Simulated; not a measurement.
# CuSi$_{31}$: one change and its effect

System: CuSi$_{31}$ (defect cell, 32 atoms in the cell).
Method of run 1: DFT PBE, scalar-relativistic, plane waves, PAW, spin-polarised.

The structure derives from an entry of the Crystallography Open Database. Text and figures count atoms from 1; the logs count them from 0 in places.

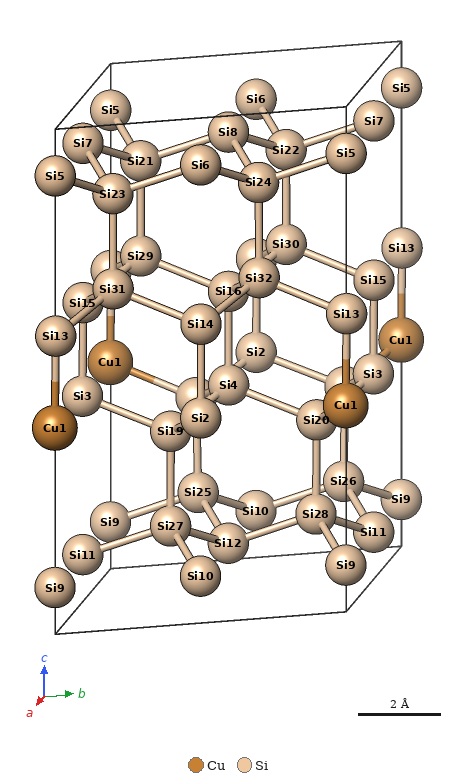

Figure 1. The structure (ball-and-stick view of the cell of the calculation, seen slightly off an axis; atoms are numbered from 1 in the order of the input). An atom can appear more than once, as a periodic image.

## Input file, run 1
```yaml
crystal:
  lattice:
    - [7.5896, 0.0, 0.0]
    - [-3.7948, 6.572786, 0.0]
    - [0.0, 0.0, 12.7099]
  atoms:
    - { symbol: Cu, position: [0.000707798, -0.0011738363, 0.4089015271], spin: 0.05 }
    - { symbol: Si, position: [0.0020562387, 0.5007870729, 0.4065213871] }
    - { symbol: Si, position: [0.499669742, -0.0014551206, 0.4064980579] }
    - { symbol: Si, position: [0.4996337568, 0.5008811339, 0.4066754753] }
    - { symbol: Si, position: [0.0003032351, 0.0002354916, 0.907694381] }
    - { symbol: Si, position: [0.0001921379, 0.5001595007, 0.9072459672] }
    - { symbol: Si, position: [0.5004048235, 0.0004163065, 0.9071817039] }
    - { symbol: Si, position: [0.5004105642, 0.500232923, 0.9073139031] }
    - { symbol: Si, position: [0.0003066056, -0.0006752484, 0.0926766624] }
    - { symbol: Si, position: [0.0004463427, 0.4996365728, 0.0930229144] }
    - { symbol: Si, position: [0.5004985716, -0.0002847161, 0.0929483606] }
    - { symbol: Si, position: [0.5000128395, 0.4998844235, 0.0931694613] }
    - { symbol: Si, position: [5.82815e-05, 0.0018740373, 0.5903239671], spin: 0.07 }
    - { symbol: Si, position: [0.0002039435, 0.5013580045, 0.5916913368] }
    - { symbol: Si, position: [0.4997324267, 0.0004961145, 0.591686275] }
    - { symbol: Si, position: [0.5008895931, 0.5007949281, 0.5918247815] }
    - { symbol: Si, position: [0.1627347248, 0.3246343862, 0.3453656752], spin: 0.2 }
    - { symbol: Si, position: [0.1637579312, 0.8367676561, 0.344529534], spin: 0.2 }
    - { symbol: Si, position: [0.6671108565, 0.3336132579, 0.3439572204] }
    - { symbol: Si, position: [0.6751270849, 0.8373441643, 0.3451938712], spin: 0.2 }
    - { symbol: Si, position: [0.3332018375, 0.1668015587, 0.8434418302] }
    - { symbol: Si, position: [0.3336812567, 0.6669382212, 0.8434890818] }
    - { symbol: Si, position: [0.8338808561, 0.1667654711, 0.8434385157] }
    - { symbol: Si, position: [0.8339246239, 0.6674477619, 0.8434402627] }
    - { symbol: Si, position: [0.1667339933, 0.3327340227, 0.1578695363] }
    - { symbol: Si, position: [0.1674012313, 0.8327504041, 0.1576017917] }
    - { symbol: Si, position: [0.6668813325, 0.3331954759, 0.1565258645] }
    - { symbol: Si, position: [0.6668363218, 0.8329924773, 0.1578959401] }
    - { symbol: Si, position: [0.3321674996, 0.1668455389, 0.6550533265] }
    - { symbol: Si, position: [0.3336373699, 0.6671203646, 0.6558357936] }
    - { symbol: Si, position: [0.8337089802, 0.1673916709, 0.6551268739] }
    - { symbol: Si, position: [0.8347913542, 0.6697940467, 0.6550461953] }
magnetization:
  spin_polarized: true
basis:
  ecutwfc: 420
  fft_grid_basis: typed
kpoints:
  mp_grid: { grid: [3, 3, 1] }
hamiltonian:
  xc: pbe
  pseudopotentials: { kind: paw }
scf:
  occupations: { method: gaussian, width: 0.05 }
output:
  forces: true
  stress: false
  eigenvalues: true
  bader: true
  write_density: true
  volumetric_format: npy
  populations: true
```

Launched with:
```bash
dft run input.yaml --threads 4 --pin off --max-ram 10240MiB --backend cpu --events-out ev --progress --plain --runs-dir out
```

Hardware: 4 threads of Arm Neoverse V2, 24 GiB of memory available, shared host.

## Output, shortened to warnings, some set-up lines, iterations and results (run 1)
```
Basis set: ecut = 420 eV, 12427 PW (Γ), exchange–correlation on 108×108×180 points (8 copies of the dense FFT grid, shifted against one another)
Symmetry: 1 space group operations
k-points: 5 of 9 (time reversal used)
Initial density: superposition of atomic densities (chi_scale 0.1, normalization cell)
[...]
SCF iter   1: F=—  HF=-26338.796182 eV  |F-HF|=—  |Δ(HF+E_count)|=         —  Δρ=5.85e-2 (↑5.26e-2 ↓5.85e-2)  dr2=6.71e1  dr2_m=7.00e-2  M=0.519 μB ∫|m|=0.551 μB  β_m=0.30  …
SCF iter   2: F=—  HF=-26338.554868 eV  |F-HF|=—  |Δ(HF+E_count)|=   2.41e-1  Δρ=3.40e-2 (↑3.10e-2 ↓3.40e-2)  dr2=1.83e1  dr2_m=2.37e-2  M=0.227 μB ∫|m|=0.274 μB  β_m=0.30  …
SCF iter   3: F=—  HF=-26334.108803 eV  |F-HF|=—  |Δ(HF+E_count)|=    4.45e0  Δρ=1.42e-2 (↑1.38e-2 ↓1.42e-2)  dr2=4.63e0  dr2_m=8.16e-3  M=0.283 μB ∫|m|=0.318 μB  β_m=0.30  …
SCF iter   4: F=—  HF=-26334.706661 eV  |F-HF|=—  |Δ(HF+E_count)|=   5.98e-1  Δρ=2.98e-2 (↑2.74e-2 ↓2.98e-2)  dr2=1.57e1  dr2_m=1.23e-2  M=0.474 μB ∫|m|=0.494 μB  β_m=0.30  …
SCF iter   5: F=—  HF=-26333.154588 eV  |F-HF|=—  |Δ(HF+E_count)|=    1.55e0  Δρ=6.47e-3 (↑4.47e-3 ↓6.47e-3)  dr2=6.30e-1  dr2_m=7.53e-3  M=0.326 μB ∫|m|=0.345 μB  β_m=0.30  …
[... 17 lines ...]
SCF iter  23: F=—  HF=-26333.139863 eV  |F-HF|=—  |Δ(HF+E_count)|=   7.05e-6  Δρ=5.33e-6 (↑5.33e-6 ↓3.31e-6)  dr2=1.04e-7  dr2_m=7.77e-8  M=0.704 μB ∫|m|=0.739 μB  β_m=0.62  …
SCF iter  24: F=—  HF=-26333.139863 eV  |F-HF|=—  |Δ(HF+E_count)|=   3.32e-7  Δρ=5.63e-7 (↑3.80e-7 ↓5.63e-7)  dr2=1.71e-9  dr2_m=1.11e-9  M=0.701 μB ∫|m|=0.736 μB  β_m=0.81  …
SCF iter  25: F=—  HF=-26333.139863 eV  |F-HF|=—  |Δ(HF+E_count)|=   5.45e-9  Δρ=2.34e-7 (↑2.19e-7 ↓2.34e-7)  dr2=3.18e-10  dr2_m=2.71e-10  M=0.702 μB ∫|m|=0.737 μB  β_m=0.85 …
SCF iter  26: F=-26333.139863 eV  HF=-26333.139863 eV  |F-HF|=3.64e-12  |Δ(HF+E_count)|=   1.28e-9  Δρ=8.99e-8 (↑4.92e-8 ↓8.99e-8)  dr2=7.13e-11  dr2_m=1.81e-11  M=0.702 μB …
SCF 1 converged in 26 iterations: F = -26333.139863 eV  dr2 = 7.13e-11
SCF converged after 26 iterations
Magnetization: 0.7016 μB (71.8508 up, 71.1492 down)
Absolute magnetization: 0.7398 μB (∫|ρ↑−ρ↓|, with the PAW one-centre terms)
Spin contamination: 0.0051 ħ² per cell (⟨S²⟩ above its minimum at these occupations)
Per-site moments (μB) at R_I (Å): [(0.054554705456994056, 0.9438252251628068), (0.00162498640541831, 0.9655525402673021), (0.0016462530384992223, 0.9658242114944562), (0.0015782119873023917, 0.9653160044732129), (0.0011310481601970732, 0.9631151992681325), (0.007669151851678712, …
Free energy (F): -26333.139863 eV
Harris-Foulkes:  -26333.139863 eV  (|F-HF|=3.64e-12)
Internal energy: -26333.129436 eV  (E = F + TS)
E sigma→0 (E₀):  -26333.134650 eV
Entropy (-TS):   -0.010427 eV (-0.326 meV/atom)
Fermi energy:    6.301136 eV
--- Per-component energies (eV) ---
  E_band       = -402.958279
  E_kinetic    = 1551.664943
  E_local      = -8472.671041  (includes V_loc(G=0)·N_el)
  E_nonlocal   = 1190.866037
  E_hartree    = 3705.972076
  E_xc         = -1801.459574
  E_vxc        = -1565.879766  (∫ρ·V_xc dr)
  E_paw        = -17553.891400  (= ΣΔE_a)
  E_vpaw       = -518.882642  (= ΣTr[D̂ρ^β])
  E_aug_tail   = 0.000488  (compensation charges beyond the density's cutoff)
  E_ewald      = -4953.610965
  E_smearing   = -0.010427  (= −TS)
  E_closure    = -0.000000  (closes the sum)
  Σ components = -26333.139863   (vs F -26333.139863, Δ=0.00e0)
--- Forces (eV/Å), atoms counted from 1 ---
  atom   1  Cu    -0.00326734     0.00779079    -0.00911175
  atom   2  Si    -0.00331778    -0.00763292    -0.01424569
[...]
```

The input of run 2 differs as follows (lines with − go, lines with + come):
```diff
+total_charge: -1
```

What does this change do to the results?

The total energies belong to different systems, so their difference says nothing on which is more stable or more accurate. The net moment of the cell goes from 0.70 to 0.00 μB. The largest force goes from 0.041 to 0.407 eV/Å. A charged cell is computed with a uniform neutralising background, so its energy and pressure depend on the cell and aren't those of a real crystal. The SCF takes 18 iterations against 26.

## Output, shortened to warnings, some set-up lines, iterations and results (run 2)
```
WARN: the starting moments were not kept: the SCF closed with an absolute magnetisation of 1.9e-5 μB, where they sum to 0.72 μB in size (5 sites). That is at most 0.1 of that sum. Measured as dr2_m measures the in/out step, that magnetisation stands 7.0e-12 eV from none, at or under the dr2_threshold of 1.0e-7 eV: it is no larger than a step whose dr2_m would equal this threshold. The system may …
Basis set: ecut = 420 eV, 12427 PW (Γ), exchange–correlation on 108×108×180 points (8 copies of the dense FFT grid, shifted against one another)
Symmetry: 1 space group operations
k-points: 5 of 9 (time reversal used)
Initial density: superposition of atomic densities (chi_scale 0.1, normalization cell)
[...]
SCF iter   1: F=—  HF=-26345.467901 eV  |F-HF|=—  |Δ(HF+E_count)|=         —  Δρ=1.73e-1 (↑1.73e-1 ↓1.73e-1)  dr2=8.41e2  dr2_m=8.77e-3  M=0.167 μB ∫|m|=0.228 μB  β_m=0.30  …
SCF iter   2: F=—  HF=-26400.910521 eV  |F-HF|=—  |Δ(HF+E_count)|=    5.54e1  Δρ=9.04e-2 (↑8.86e-2 ↓9.04e-2)  dr2=1.95e2  dr2_m=1.04e-2  M=0.000 μB ∫|m|=0.124 μB  β_m=0.30  …
SCF iter   3: F=—  HF=-26346.024680 eV  |F-HF|=—  |Δ(HF+E_count)|=    5.49e1  Δρ=5.66e-2 (↑5.54e-2 ↓5.66e-2)  dr2=7.79e1  dr2_m=4.81e-3  M=0.001 μB ∫|m|=0.115 μB  β_m=0.30  …
SCF iter   4: F=—  HF=-26335.309796 eV  |F-HF|=—  |Δ(HF+E_count)|=    1.07e1  Δρ=8.22e-2 (↑8.10e-2 ↓8.22e-2)  dr2=1.43e2  dr2_m=3.96e-3  M=0.131 μB ∫|m|=0.165 μB  β_m=0.30  …
SCF iter   5: F=—  HF=-26333.013651 eV  |F-HF|=—  |Δ(HF+E_count)|=    2.30e0  Δρ=3.70e-2 (↑3.58e-2 ↓3.70e-2)  dr2=2.81e1  dr2_m=3.17e-3  M=0.000 μB ∫|m|=0.069 μB  β_m=0.30  …
[... 9 lines ...]
SCF iter  15: F=—  HF=-26326.719175 eV  |F-HF|=—  |Δ(HF+E_count)|=   2.42e-4  Δρ=9.46e-6 (↑9.46e-6 ↓9.23e-6)  dr2=3.87e-6  dr2_m=3.43e-8  M=0.000 μB ∫|m|=0.001 μB  β_m=0.90  …
SCF iter  16: F=—  HF=-26326.719179 eV  |F-HF|=—  |Δ(HF+E_count)|=   4.02e-6  Δρ=7.21e-6 (↑5.76e-6 ↓7.21e-6)  dr2=1.06e-6  dr2_m=3.61e-9  M=-0.000 μB ∫|m|=0.000 μB  β_m=0.95  …
SCF iter  17: F=—  HF=-26326.719179 eV  |F-HF|=—  |Δ(HF+E_count)|=   1.56e-7  Δρ=1.05e-6 (↑7.87e-7 ↓1.05e-6)  dr2=6.18e-8  dr2_m=3.37e-10  M=-0.000 μB ∫|m|=0.000 μB  β_m=0.94 …
SCF iter  18: F=-26326.719179 eV  HF=-26326.719179 eV  |F-HF|=3.07e-9  |Δ(HF+E_count)|=   5.72e-9  Δρ=5.06e-7 (↑5.06e-7 ↓4.11e-7)  dr2=7.07e-9  dr2_m=4.06e-11  M=-0.000 μB …
SCF 1 converged in 18 iterations: F = -26326.719179 eV  dr2 = 7.07e-9
WARN: the starting moments were not kept: the SCF closed with an absolute magnetisation of 1.9e-5 μB, where they sum to 0.72 μB in size (5 sites). That is at most 0.1 of that sum. Measured as dr2_m measures the in/out step, that magnetisation stands 7.0e-12 eV from none, at or under the …
SCF converged after 18 iterations
Magnetization: -0.0000 μB (72.0000 up, 72.0000 down)
Absolute magnetization: 0.0000 μB (∫|ρ↑−ρ↓|, with the PAW one-centre terms)
Spin contamination: 0.0000 ħ² per cell (⟨S²⟩ above its minimum at these occupations)
[...]
```

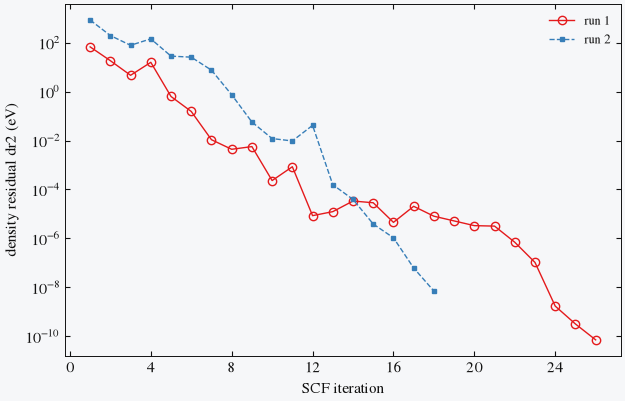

Figure 2. Convergence of the two runs: density residual dr2 against the SCF iteration. Run 1 takes 26 iterations in all, and run 2 takes 18.

## The two runs side by side

```tsv
quantity	run 1	run 2
outcome	converged	converged
free energy per atom (eV)	−822.9106	−822.7100
gap on the mesh (eV)	0.00	0.00
net moment of the cell (μB)	0.70	0.00
absolute moment of the cell (μB)	0.74	0.00
largest force (eV/Å)	0.041	0.407
SCF iterations	26	18
irreducible k-points	5	5
plane waves at Γ	12427	12427
wall time (shared host)	2.8 min	2.7 min
```

For both runs: The k-point mesh may be coarse for a cell of this size, so the results may not be converged. For run 2: Warnings: starting moments were lost or changed. The cell is charged and computed with a neutralising background, so its energy and pressure depend on the cell and aren't those of a real crystal.
